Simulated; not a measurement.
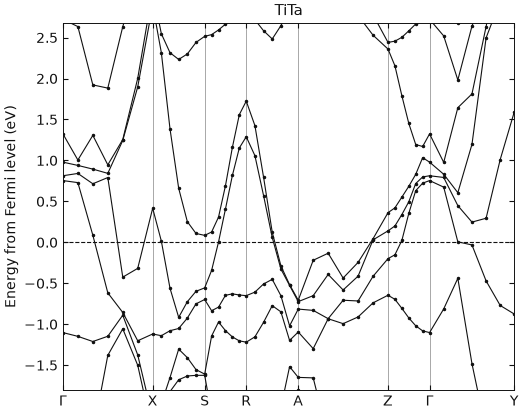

Band structure. Energies are counted from the Fermi level. The path runs straight from each named point to the next. The path has few k points, so lines between them are rough.

System: TiTa, space group Cmmm, 2 atoms in the primitive cell.

```
Ta Ti
1.0
     1.63288   -2.29749    0.00000
     1.63288    2.29749    0.00000
     0.00000    0.00000    4.68413
Ta Ti
1 1
Direct
  0.00000 0.00000 0.00000
  0.50000 0.50000 0.50000
```

LDA, all-electron LAPW, no spin polarisation, no spin-orbit coupling, 10×10×6 k mesh, Fermi-Dirac smearing of 0.05 eV.

Metal, semiconductor or insulator?

Answer. A metal: bands cross the Fermi level along this path.

Which levels at Γ lie nearest to the Fermi level?

Answer. At Γ the nearest levels lie 1.10 eV below and 0.75 eV above the Fermi level.

Spin-orbit coupling is left out, which matters for Ta. With so many states at the Fermi level a magnetic or distorted state may lie lower. The cell is at −9 GPa in this functional. The cell comes from a database of computed structures, and whether it is the stable form of this composition wasn't checked. Bands are joined in order of energy, so crossings between the computed points show as kinks or gaps. In reduced coordinates of the cell that was run, X is (0.376, 0.376, 0), S is (0, 0.5, 0), R is (0, 0.5, 0.5), A is (0.376, 0.376, 0.5), Z is (0, 0, 0.5) and Y is (−0.5, 0.5, 0).

The LDA band structure behind this (2 atoms in its input) took 44 s on one thread of Arm Neoverse V2, with a peak memory of 0.58 GiB. The command was `dft run input.yaml --threads 1 --pin off --max-ram 3072MiB --backend cpu --events-out ev --progress --plain --runs-dir out`. The host was shared, so the time is rough. The program was a development build.
